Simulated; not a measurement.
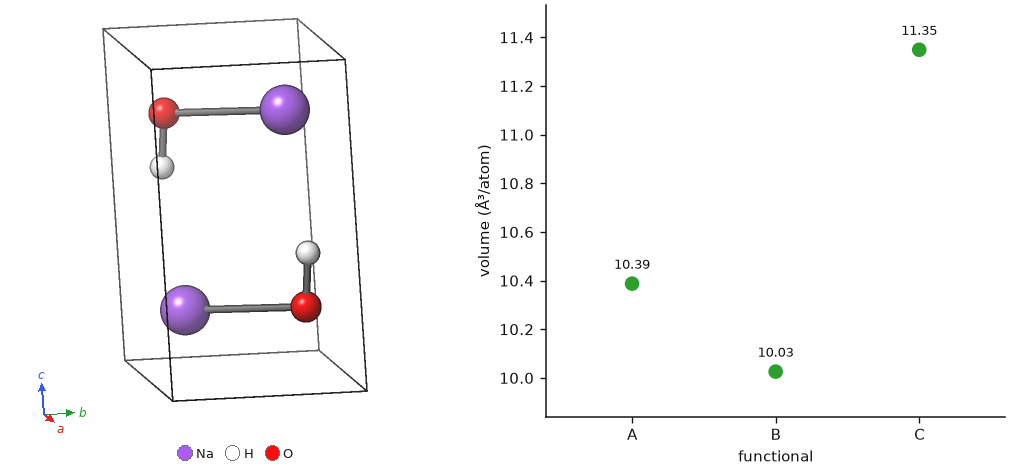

The figure shows the volume by functional for NaHO, space group P2_1/m (No. 11). The labels are replaced by letters. In alphabetical order the cases are: PBE; PBE+D3(BJ); PBEsol. The conventional cell is drawn beside the plot.

Cell as given: a = 3.385 Å, b = 3.378 Å, c = 5.621 Å, α = 90.00°, β = 105.94°, γ = 90.00°; 6 atoms.

Method: volume and cell lengths of one structure relaxed by several density functionals; plane waves with PAW datasets, Γ-centred k mesh. All runs: no spin polarisation.

occupations Gaussian; smearing width 0.02 eV.

The space group named is that of the starting cell.

Which letter stands for which functional?

Answer. A: PBEsol (10.4 Å³/atom); B: PBE+D3(BJ) (10.0 Å³/atom); C: PBE (11.3 Å³/atom).

Time and hardware: 3 of the runs behind this (inputs of 6 atoms) took 1.9 to 2.2 min of wall time each, on one thread of Intel Xeon Platinum 8488C (Sapphire Rapids). The hosts were shared, and the program was a development build.
